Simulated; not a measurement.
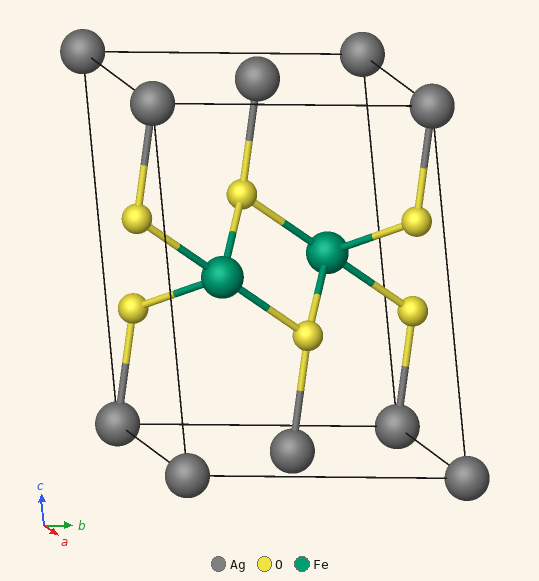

An orthographic ball-and-stick view of the structure, slightly off an axis. The parallelepiped is the cell (the run's own, in a reduced setting).

```
CELL_PARAMETERS angstrom
1.54189 -2.67064 0.00000
-4.62568 -2.67064 0.00000
0.00000 1.78043 -6.28778
ATOMIC_POSITIONS crystal
Ag 0.00000 0.00000 0.00000
Ag 0.50000 0.50000 0.00000
O 0.83320 0.94440 0.66640
O 0.33320 0.44440 0.66640
O 0.66680 0.55560 0.33360
O 0.16680 0.05560 0.33360
Fe 0.25000 0.75000 0.50000
Fe 0.75000 0.25000 0.50000
```

The calculation: unnamed code, DFT, PAW plane waves, r2SCAN, with a cutoff energy of 500 eV, k-points about 0.34 Å⁻¹ apart, cold smearing of 0.12 eV, collinear spins.

What moments result, and how are they ordered?

In the lowest state found: antiferromagnetic (within this cell). Site moments: 1 Fe +3.9 μB and 1 Fe −3.9 μB. The net spin moment of the whole cell is 0.0 μB.

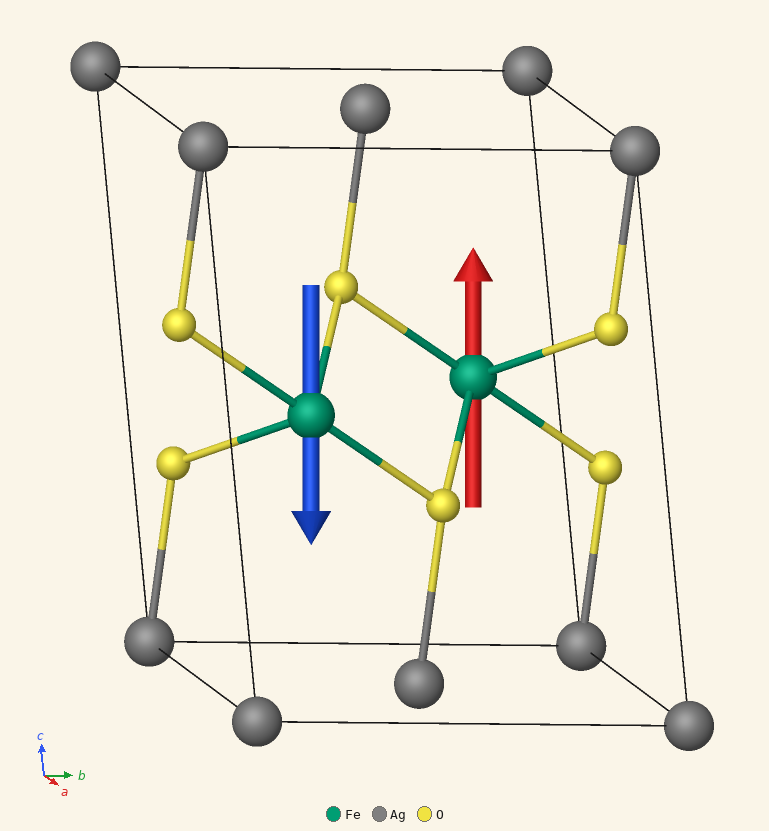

Arrows are the site magnetic moments above 0.25 μB (those induced on non-metal atoms are left out); longer means larger, and red and blue are up and down (without spin-orbit coupling the axis itself is arbitrary).

The picture shows a structure as deposited in the Crystallography Open Database, scaled to 104.5 % of the listed volume; the geometry isn't optimised. A calculation with the program used it as input.

At this level of theory the cell isn't at rest (stretched, at -7 GPa), so its distances can differ from those at equilibrium, the more so the softer the solid, and its magnetic state may change on relaxation.

Cost: the run behind this (8 atoms in its input) took 3.9 min on one thread (processor not recorded). The program was a development build.
